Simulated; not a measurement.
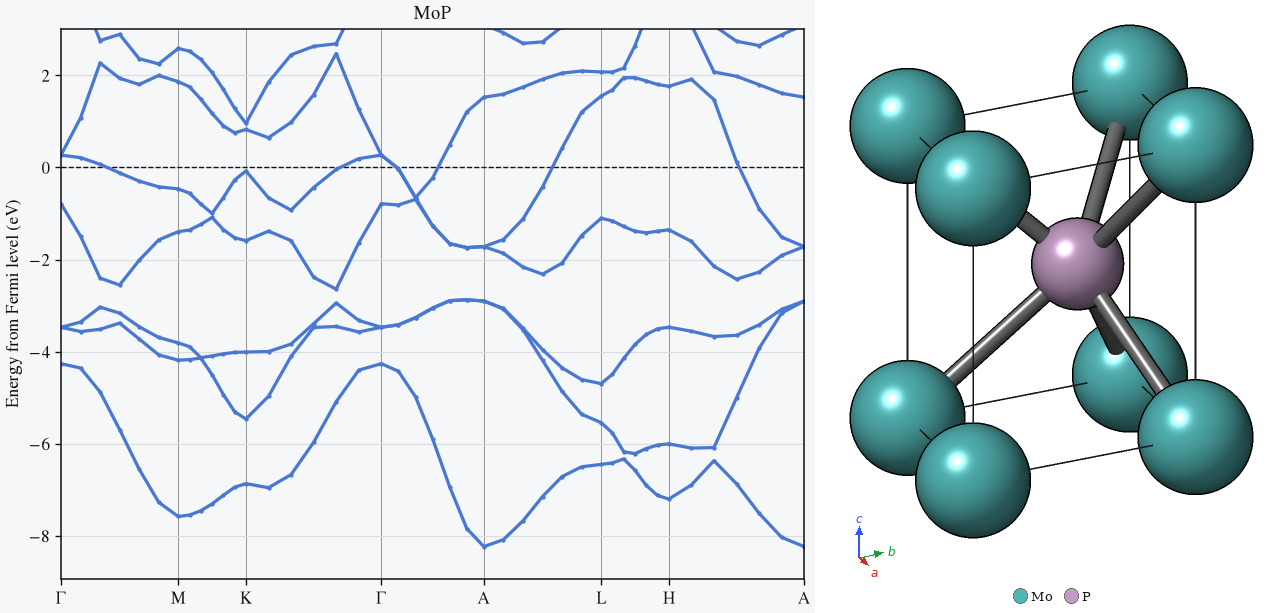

Band structure, beside the structure. Energies are counted from the Fermi level. The path runs straight from each named point to the next. The path has few k points, so lines between them are rough.

Calculation on MoP, space group P-6m2 (No. 187), 2 atoms in the cell; a = 3.223 Å, c = 3.191 Å (hexagonal axes).

Method: r2SCAN, all-electron LAPW, no spin polarisation, no spin-orbit coupling, 10×10×8 k mesh, Fermi-Dirac smearing of 0.05 eV.

> Does this material conduct, going by its bands?

A metal: bands cross the Fermi level along this path.

> Which levels at A lie nearest to the Fermi level?

At A the nearest levels lie 1.72 eV below and 1.52 eV above the Fermi level.

Bands are joined in order of energy, so crossings between the computed points show as kinks or gaps.

The r2SCAN band structure behind this (2 atoms in its input) took 27 s of wall time on one thread of Arm Neoverse V1, with a peak memory of 0.38 GiB. The host was shared, and the program was a development build.
